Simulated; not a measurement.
Here is a crystal structure:

```yaml
crystal:
  lattice:
    - [6.06117, 0.00000, 0.00000]
    - [0.00000, 6.06117, 0.00000]
    - [0.00000, 0.00000, 6.06117]
  atoms:
    - { symbol: Cu, position: [0.50000, 0.00000, 0.00000] }
    - { symbol: Cu, position: [0.25000, 0.25000, 0.75000] }
    - { symbol: Cu, position: [0.25000, 0.75000, 0.75000] }
    - { symbol: Sn, position: [0.00000, 0.00000, 0.00000] }
    - { symbol: Cu, position: [0.50000, 0.50000, 0.50000] }
    - { symbol: Cu, position: [0.25000, 0.75000, 0.25000] }
    - { symbol: Cu, position: [0.25000, 0.25000, 0.25000] }
    - { symbol: Sn, position: [0.00000, 0.50000, 0.50000] }
    - { symbol: Cu, position: [0.00000, 0.00000, 0.50000] }
    - { symbol: Cu, position: [0.75000, 0.25000, 0.25000] }
    - { symbol: Cu, position: [0.75000, 0.75000, 0.25000] }
    - { symbol: Sn, position: [0.50000, 0.00000, 0.50000] }
    - { symbol: Cu, position: [0.00000, 0.50000, 0.00000] }
    - { symbol: Cu, position: [0.75000, 0.75000, 0.75000] }
    - { symbol: Cu, position: [0.75000, 0.25000, 0.75000] }
    - { symbol: Sn, position: [0.50000, 0.50000, 0.00000] }
```

### Characterise the structure given above.

It has the composition Cu3Sn. It belongs to space group Fm-3m (No. 225) and has a face-centred cubic lattice. The structure is of the kind named D0₃ (BiF₃ or Fe₃Al type). Counting shared atoms by their share gives 12 Cu, 4 Sn, or 16 atoms. Each Sn has eight Cu in a cubic arrangement at 2.62 Å. Cu takes two kinds of site: 4b with eight Cu in a cubic arrangement at 2.62 Å; 8c with four Cu and four Sn in a cubic arrangement (2.62 Å to Cu, 2.62 Å to Sn). The bonds build a three-dimensional framework.

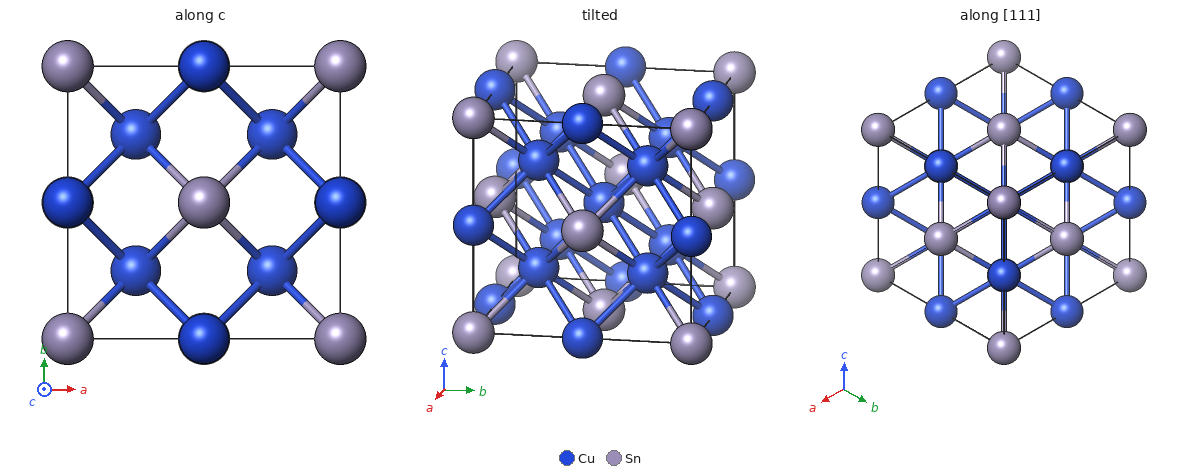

A ball-and-stick picture of a crystal structure, seen along the c axis, slightly off an axis and along [111]. The lines enclose the conventional unit cell; boundary atoms appear with their images. Colours: copper blue, tin purple.

The initial geometry was a structure listed in the Materials Project. The cell was then strained or its atoms displaced on purpose. The program was used for an electronic-structure calculation on it.

Cost: the PBEsol single point behind this (4 atoms in its input) took 23 s of wall time on one thread (processor not recorded). Launch command: `dft run input.yaml --threads 1 --pin off --max-ram 1331MiB --backend cpu --events-out ev --progress --plain --runs-dir out`. The program was a development build.
